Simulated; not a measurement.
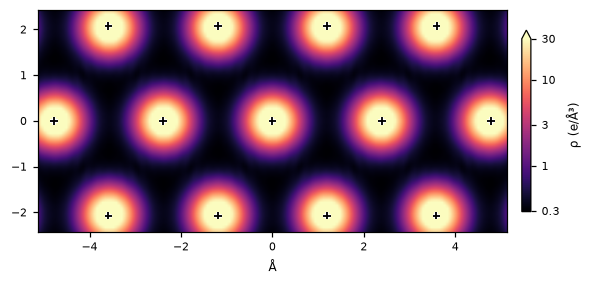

The valence electron density on a plane through atoms (crosses mark nuclei in the plane).

These are results of Kohn-Sham DFT of a periodic cell, LDA, built-in PAW, not measurements.

Candidates:
A. Cu, a = 3.38 Å, b = 3.38 Å, c = 3.38 Å, α = 90.00°, β = 90.00°, γ = 90.00°. Space group Fm-3m; a structure from a database of computed crystals, not necessarily the ambient phase; computed pressure about 30 GPa in this cell.
B. InAs, a = 5.83 Å, b = 5.83 Å, c = 5.83 Å, α = 90.00°, β = 90.00°, γ = 90.00°. Space group Fm-3m; a structure from a database of computed crystals, not necessarily the ambient phase; computed pressure about −7 GPa in this cell.

Which candidate gave the map?

Answer. Candidate A: Cu on the (111) plane of the conventional cell, which holds Cu. Cu–Cu (2.39 Å): the density is about 0.33 e/Å³ at the midpoint.

Wall time of the runs: LDA single point (2 atoms), 1.2 s; LDA cell relaxation, 2.4 min. They ran on 2 threads of Arm Neoverse V1. Each time covers all that its run computed. The hosts were shared with other jobs. The program was a development build.
